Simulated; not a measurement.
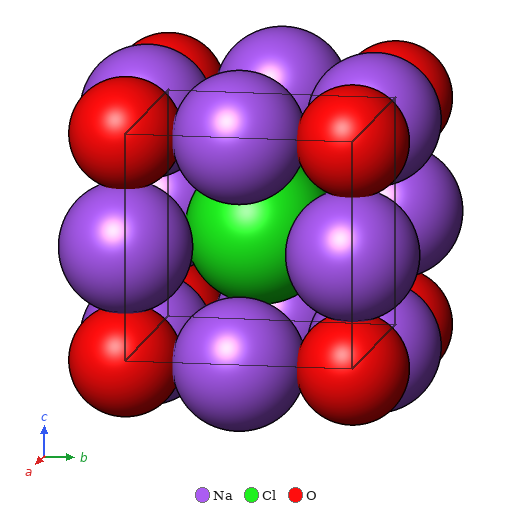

A space-filling rendering, viewed slightly off an axis. Thin lines show the conventional unit cell, with boundary atoms drawn in all their periodic places.

Na3ClO, cubic antiperovskite, space group Pm-3m (No. 221), a = 4.466 Å, b = 4.466 Å, c = 4.466 Å, α = 90.00°, β = 90.00°, γ = 90.00°. Provenance: a structure as deposited in the Crystallography Open Database. Earlier steps of the study may have refined or changed the cell and positions. A calculation with the program used it as input.

This one geometry was computed with an electronic-structure code (DFT, plane waves, PAW) at six levels of theory: r2SCANh, PBE0, r2SCAN, HSE06, PBE and dielectric-dependent PBE0 (fraction 1/eps_inf of PBE). It was relaxed beforehand with r2SCAN.

Q: Which level gives the highest pressure at this volume, and what does that say about its equilibrium volume?

A: Highest: PBE (1.7 GPa), which points to the largest equilibrium volume. Lowest, with the smallest volume: r2SCANh (-0.3 GPa), r2SCAN (0.0 GPa) and dielectric-dependent PBE0 (fraction 1/eps_inf of PBE) (-0.1 GPa). Levels within 0.5 GPa of each other can't be told apart.

Q: How does the band gap change with the level of theory?

A: PBE: a gap of 2.19 eV, direct; r2SCAN: a gap of 2.74 eV, direct; r2SCANh: a gap of 3.49 eV, direct; HSE06: a gap of 3.58 eV, direct; PBE0: a gap of 4.30 eV, direct; dielectric-dependent PBE0 (fraction 1/eps_inf of PBE): a gap of 5.16 eV, direct.

Q: Collect the results in a table.

A:
| level | cutoff (eV) | k-mesh of the run's cell | gap (eV) | pressure (GPa) |
| --- | --- | --- | --- | --- |
| r2SCANh | 500 | 4×4×4 | 3.49 | -0.3 |
| PBE0 | 420 | 4×4×4 | 4.30 | 0.4 |
| r2SCAN | 500 | 6×6×6 | 2.74 | 0.0 |
| HSE06 | 420 | 4×4×4 | 3.58 | 0.4 |
| PBE | 420 | 6×6×6 | 2.19 | 1.7 |
| dielectric-dependent PBE0 (fraction 1/eps_inf of PBE) | 420 | 4×4×4 | 5.16 | -0.1 |

Gaps are taken on the k-mesh, the band path or extra points of each run.

Run times: 6 timed runs behind this (inputs of 5 atoms) took 2.9 to 33 s of wall time each (median 25 s), on 2 threads of AMD EPYC 7R13 (Zen 3), plus one NVIDIA H100 GPU for 4 of the runs. Among them: PBE band structure, 2.9 s on 2 threads; r2SCAN single point, 5.4 s on 2 threads; PBE0 single point, 25 s on one NVIDIA H100 GPU, with 2 threads; r2SCANh single point, 25 s on one NVIDIA H100 GPU, with 2 threads; HSE06 single point, 27 s on one NVIDIA H100 GPU, with 2 threads. The times give a sense of scale, and aren't a controlled comparison. The hosts were shared with other jobs. The program was a development build.
